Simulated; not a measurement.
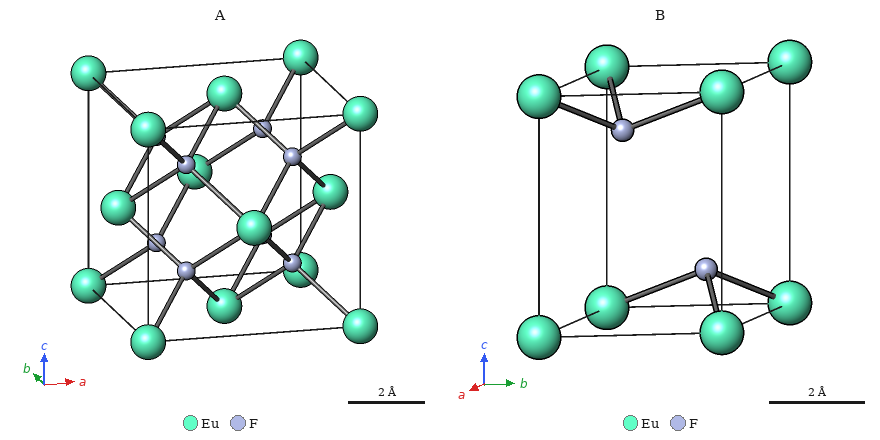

Two structures of EuF$_{2}$, each relaxed to rest (conventional cells in solid outline, small ones repeated, not to one scale). Method: DFT PBE, scalar-relativistic, plane waves, PAW, with collinear spins.

### What are A and B?

A: fluorite (CaF₂ type), Fm-3m. B: cadmium iodide (CdI₂, 1T) type, P-3m1.

### What is the energy order of the two?

A is lower, by 169 meV/atom at this level of theory (energies at zero smearing). Volumes: A 16.9, B 22.8 Å³/atom.

One or both may be structure types tried for this composition rather than known phases.

Of two timed runs behind this, the shorter needed 37 s of wall time and the longer 2.1 min, on 1 to 2 threads of Arm Neoverse V1 (where recorded). Some shared hosts; development build.
